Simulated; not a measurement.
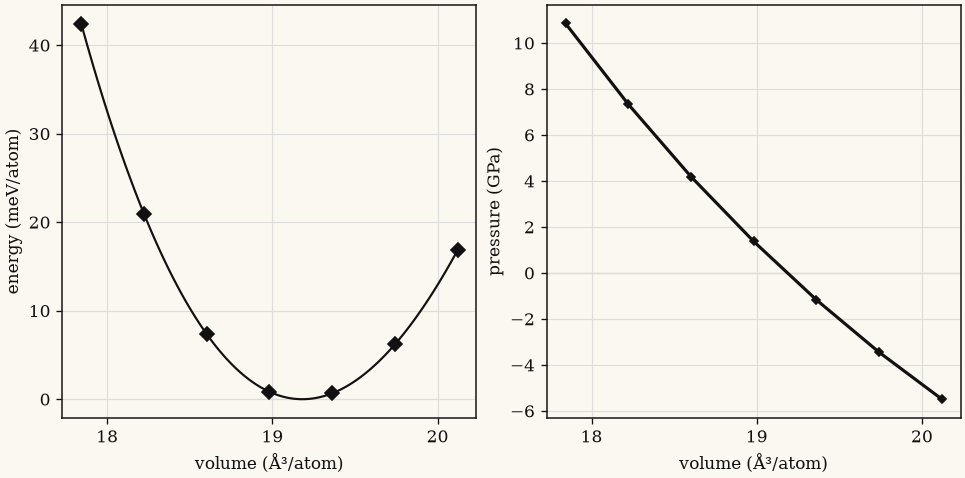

Computed with an electronic-structure code: plane-wave DFT, no spin polarisation; energies at scaled volumes of the given cell, shape and fractions fixed, counted from the fit's minimum, third-order Birch-Murnaghan fit. Level: BLYP with D4.

```
       setting        value
        k mesh        9×9×4
   occupations  Fermi–Dirac
smearing width      0.05 eV
    potentials   built-in PAW
   wave cutoff       420 eV
density cutoff      1680 eV
```

Cell as given: a = 3.227 Å, b = 3.227 Å, c = 6.312 Å, α = 90.00°, β = 90.00°, γ = 120.00°; 3 atoms.

**Figure.** Energy and pressure against volume for MoS₂, space group P-3m1 (No. 164).

A third-order Birch–Murnaghan fit gives V0 = 19.18 Å³/atom, B0 = 128 GPa and B′ = 4.4. The energy is 42.44 meV/atom at volume 17.84 Å³/atom and 16.84 meV/atom at 20.12 Å³/atom; the lowest computed point is at volume 19.36 Å³/atom (0.67 meV/atom), and no other minimum shows. The pressure falls from 10.85 GPa at volume 17.84 Å³/atom to −5.49 GPa at 20.12 Å³/atom, and changes sign near 19.19 Å³/atom.

Limits of the calculation: the functional was run on potentials made for another functional; the atomic fractions, and in a volume scan the shape, are frozen while scaling, which makes layered, chain and framework solids too stiff.

Time and hardware: the BLYP+D4 equation of state behind this (3 atoms in its input) took 10 s of wall time on 2 threads of Arm Neoverse V2. The host was shared, so the time is rough. The program was a development build.
